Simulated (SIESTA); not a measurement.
## Energy of AlNi along an even scaling of the cell

System: AlNi (2 atoms in the cell).
Method: Kohn-Sham DFT of a periodic cell, PBE, PseudoDojo 0.4 standard, converted to PSML, spin-polarised (SIESTA 5.4.2).

The 7 runs differ only in the geometry, by an even scaling of the cell at fixed fractional positions. The structure derives from an entry of the Crystallography Open Database.

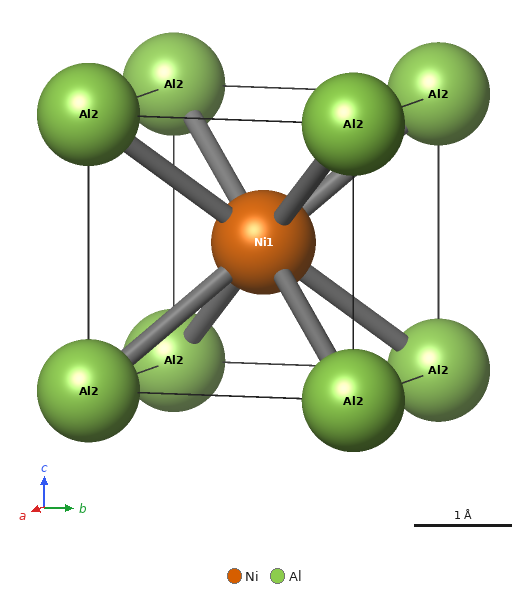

Figure 1. The structure of run 4 (ball-and-stick view of the cell of the calculation, seen slightly off an axis; atoms are numbered from 1 in the order of the input). An atom can appear more than once, as a periodic image.

### Input of run 4
```
SystemName                      AlNi
SystemLabel                     AlNi
NumberOfSpecies                 2
NumberOfAtoms                   2
%block ChemicalSpeciesLabel
  1  28 Ni
  2  13 Al
%endblock ChemicalSpeciesLabel

LatticeConstant                 1.0 Ang
%block LatticeVectors
     2.8810000000     0.0000000000     0.0000000000
     0.0000000000     2.8810000000     0.0000000000
     0.0000000000     0.0000000000     2.8810000000
%endblock LatticeVectors
AtomicCoordinatesFormat         Fractional
%block AtomicCoordinatesAndAtomicSpecies
     0.5000000000     0.5000000000     0.5000000000  1  Ni
     0.0000000000     0.0000000000     0.0000000000  2  Al
%endblock AtomicCoordinatesAndAtomicSpecies

%block kgrid.MonkhorstPack
    9   0   0  0.0
    0   9   0  0.0
    0   0   9  0.0
%endblock kgrid.MonkhorstPack
XC.Functional                   GGA
XC.Authors                      PBE
PAO.BasisSize                   DZP
PAO.EnergyShift                 0.003 Ry
Mesh.Cutoff                     800 Ry
Spin                            polarized
%block DM.InitSpin
    1   1.000
    2   0.000
%endblock DM.InitSpin
OccupationFunction              FD
ElectronicTemperature           0.05 eV
MaxSCFIterations                200
SCF.MustConverge                false
SCF.Mixer.Method                Pulay
SCF.Mixer.Weight                0.1
SCF.Mixer.History               10
SCF.DM.Tolerance                5.0e-05
SCF.H.Tolerance                 1.0e-03 eV
WriteForces                     true
Charge.Mulliken                 end
Charge.Hirshfeld                end
Charge.Voronoi                  end
SaveRho                         true
SaveElectrostaticPotential      true
%block PAO.Basis
  Ni 5
  n=3 0 2
    2.432 0.000
  n=4 0 2
    7.095 0.000
  n=3 1 2
    2.716 0.000
  n=4 1 1
    7.095
  n=3 2 2
    4.466 0.000
%endblock PAO.Basis
```

Command:
```bash
siesta < AlNi.fdf > AlNi.out 2>&1
```

Run 3 has the same physical settings and fractional positions; its lattice vectors (Å) are:
```
   2.861664    0.000000    0.000000
   0.000000    2.861664    0.000000
   0.000000    0.000000    2.861664
```

### Results, with one run withheld

| run | volume per atom (Å³) | free energy per atom, from the lowest run given (meV) | pressure (GPa) |
| --- | --- | --- | --- |
| 1 | 11.239 | 27.45 | 12.27 |
| 2 | 11.478 | 12.35 | 8.16 |
| 3 | 11.717 | ? | ? |
| 4 | 11.956 | 0.00 | 0.29 |
| 5 | 12.196 | 2.09 | −2.78 |
| 6 | 12.435 | 8.22 | −5.43 |
| 7 | 12.674 | 18.26 | −8.05 |

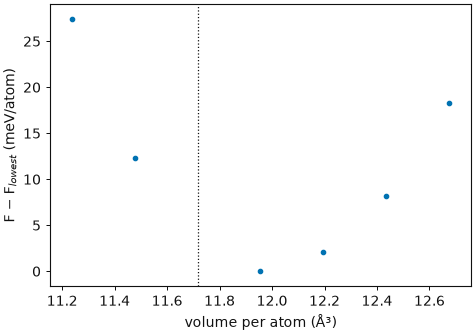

Figure 2. Free energy per atom of the runs given; the dotted line marks run 3.

Fit the runs given and predict run 3.

A cubic polynomial in V^(−2/3) (the Birch–Murnaghan form), fitted to the 6 runs given, misses them by at most 0.18 meV per atom. With x = V^(−2/3) − 0.19102 Å⁻², it reads F = 0.14236 + 61.531 x + 3.813e+05 x² + 1.1915e+06 x³ (meV per atom). At run 3 it gives 3.39 meV per atom, and the run itself gives 3.24. The slope of the fit gives a pressure −dF/dV of 3.97 GPa there, and the run prints 4.10 GPa. The two needn't agree exactly: the fit is approximate, and the printed stress carries an error of its own. The fit has its minimum at 11.986 Å³ per atom, where V d²F/dV² gives 165 GPa: the bulk modulus at this level, since symmetry fixes the shape and the positions.

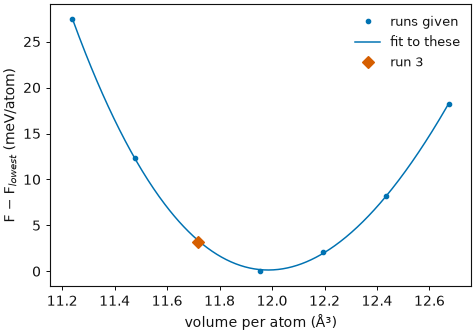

Figure 3. The fit and the withheld run.

### Some lines of the output (run 3)
```
[...]
outcell: Cell volume (Ang**3)        :     23.4345
stepf: Fermi-Dirac step function
siesta: Etot    =     -4625.507883
siesta: FreeEng =     -4625.520106
        iscf     Eharris(eV)        E_KS(eV)     FreeEng(eV)     dDmax    Ef(eV) dHmax(eV)
siesta: E_KS(eV) =            -4629.7314
siesta: E_KS - E_eggbox =     -4629.7314
siesta: Etot    =     -4629.731432
siesta: FreeEng =     -4629.737874
siesta:         Fermi =      -6.119291
siesta: Cell volume =         23.434509 Ang**3
    Orbital volume contribution        =           2.606057 eV
```

Notes: Points of doubt noted for this run: mulliken charges of long orbitals. With a small basis of atomic orbitals these values can differ much from converged plane-wave results.

Cost: 7 timed runs behind this (PBE single point; inputs of 2 atoms) took 4 to 5 min of wall time each (median 4.5 min), on one thread of Arm Neoverse V1. Launch command of the longest: `siesta AlNi.fdf > AlNi.out 2>&1`. The hosts were shared with other jobs, which can slow a run.
